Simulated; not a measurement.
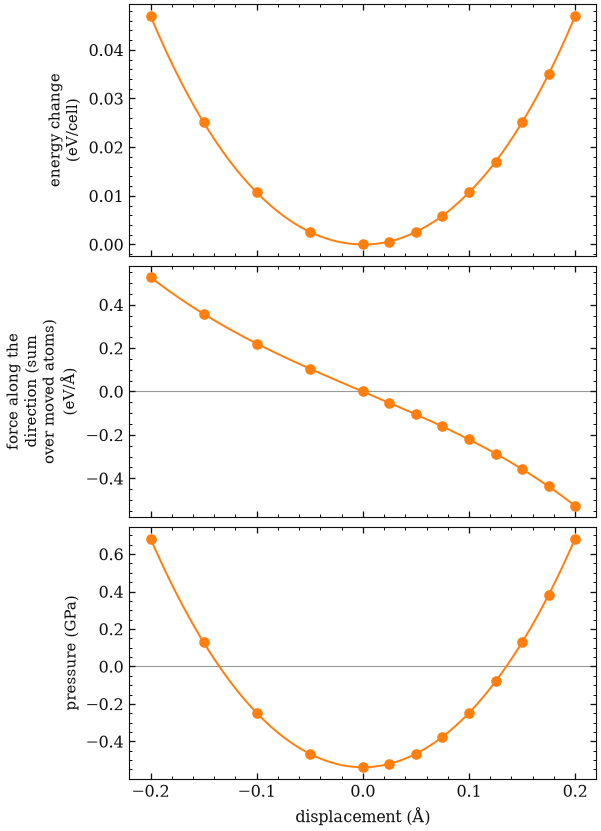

The figure shows the energy change, force along the direction (sum over moved atoms) and pressure against displacement for NaF, space group Fm-3m (No. 225).

The given structure:
```
CELL_PARAMETERS angstrom
0.00000 2.32330 2.32330
2.32330 0.00000 2.32330
2.32330 2.32330 0.00000
ATOMIC_POSITIONS crystal
Na 0.00000 0.00000 0.00000
F 0.50000 0.50000 0.50000
```

How it was computed, with an electronic-structure code: all atoms of one element of a crystal moved along a line, all else fixed, by plane-wave density functional theory with PAW datasets, free energies less that of the undisturbed cell, pressure positive in compression; scalar-relativistic. Level: PBEsol, no spin polarisation.

```
       setting                              value
   wave cutoff                             420 eV
        k mesh                              8×8×8
   occupations                           Gaussian
smearing width                            0.05 eV
       k shift             (0, 0, 0) (mesh steps)
         start                           as given
 moved element                                  F
     direction  (0, 0, 1) (Cartesian unit vector)
```

The points at displacement −0.15, −0.05, 0.1 and 0.2 follow from computed ones by symmetry.

### Is the starting structure at a minimum along this coordinate?

Yes: the energy rises on both sides of the starting structure, which is therefore a minimum along this path.

### How does the force along the direction (sum over moved atoms) vary with displacement?

It falls from 0.53 eV/Å at displacement −0.200 Å to −0.53 eV/Å at 0.200 Å, and changes sign near 0.000 Å.

### How does the pressure vary with displacement?

It goes from 0.683 GPa at displacement −0.200 Å to 0.683 GPa at 0.200 Å, not monotonically, with a low of −0.538 GPa at 0.000 Å, and changes sign near −0.133 Å and 0.135 Å.

### What does the calculation give for the harmonic force constant k (E = k x²/2 near the start)?

2.07 eV/Å².

Keep in mind: reference crystal is not relaxed.

Run times: 9 of the runs behind this (PBEsol single point; inputs of 2 atoms) took 0.83 to 3 s of wall time each (median 1.8 s), on one thread of Arm Neoverse V1. Launch command: `dft run input.yaml --threads 1 --pin off --max-ram 2560MiB --backend cpu --events-out ev --progress --plain --runs-dir out`. The hosts were shared, and the program was a development build.
